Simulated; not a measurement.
Consider Ba2ZrS4.

Input

```
crystal:
  lattice:
    - [-2.4912069056, 2.4912069056, 7.9101706477]
    - [2.4912069056, -2.4912069056, 7.9101706477]
    - [2.4912069056, 2.4912069056, -7.9101706477]
  atoms:
    - { symbol: Ba, position: [0.6418036597, 0.6418036597, 0.0] }
    - { symbol: Ba, position: [0.3581963403, 0.3581963403, 0.0] }
    - { symbol: Zr, position: [0.0, 0.0, 0.0] }
    - { symbol: S, position: [0.5, 0.0, 0.5] }
    - { symbol: S, position: [0.0, 0.5, 0.5] }
    - { symbol: S, position: [0.83682568, 0.83682568, 0.0] }
    - { symbol: S, position: [0.16317432, 0.16317432, 0.0] }
kpoints:
  mp_grid: { grid: [4, 4, 4] }
  band_path:
    path:
      - [0.0, 0.0, 0.0]
      - [0.0, 0.0, 0.5]
      - [0.25, 0.25, 0.25]
      - [0.0, 0.5, 0.0]
      - [0.5, 0.5, -0.5]
      - [0.2747963582, 0.7252036418, -0.2747963582]
      - [-0.2747963582, 0.2747963582, 0.2747963582]
      - [-0.0495927164, 0.0495927164, 0.5]
      - [0.5, 0.5, -0.0495927164]
    npoints: 1
hamiltonian:
  xc: hse06
scf:
  occupations: { method: fixed }
  n_extra_bands: 5
output:
  forces: true
  stress: true
  eigenvalues: true
  write_density: true
  write_potential: true
  elf: true
  volumetric_format: npy
```

Run with:

```sh
dft run input.yaml --threads 4 --pin off --max-ram 7372MiB --backend cpu --events-out ev --progress --plain --runs-dir out
```

Below, planes, directions and counts refer to the conventional cell (a = 4.98 Å, b = 4.98 Å, c = 15.82 Å, α = 90.00°, β = 90.00°, γ = 90.00°).

Space group I4/mmm; a cell that goes back to a database of computed crystals (as listed there, or changed since), not necessarily the ambient phase; started from the database structure prototype, which need not be the ambient phase.

Level of theory: DFT, HSE06, plane waves, PAW.

Question: What will maps of the valence pseudo-density and electron localisation function show?

Answer: Zr–S (2.49 Å): ρ is about 0.48 e/Å³ halfway; the ELF peaks at about 0.85 in the valence shell of S, 0.8 Å from its nucleus, and is about 0.35 at the midpoint.
Ba–S (3.09 Å): ρ is about 0.18 e/Å³ halfway; the ELF peaks at about 0.85 in the valence shell of S, 0.8 Å from its nucleus, and drops to about 0.15 between the two atoms: a closed-shell, largely ionic contact.
Zr–S (2.58 Å): ρ at the midpoint is about 0.43 e/Å³; the ELF peaks at about 0.85 in the valence shell of S, 0.8 Å from its nucleus, and is about 0.40 at the midpoint.
Ba–S (3.35 Å): the density is about 0.11 e/Å³ at the midpoint; the ELF peaks at about 0.85 in the valence shell of S, 0.9 Å from its nucleus, and drops to about 0.10 between the two atoms; a largely ionic contact.

Question: Metal or insulator at this level of theory?

Answer: It is gapped, with a Kohn–Sham gap of 1.4 eV at the computed k-points (the band edges may lie off the mesh, which would make the gap smaller).

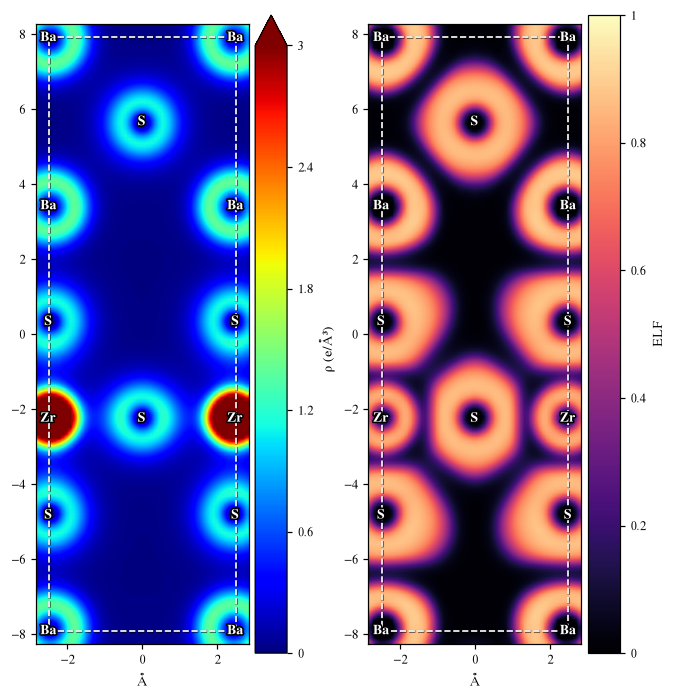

Computed valence pseudo-density and electron localisation function on the (100) plane of the conventional cell, in this order. 

Cost: the HSE06 single point behind this (7 atoms in its input) took 1.7 min of wall time on 4 threads of AMD EPYC 9R45 (Zen 5), with a peak memory of 4.7 GiB. The host was shared, so the time is rough. The program was a development build.
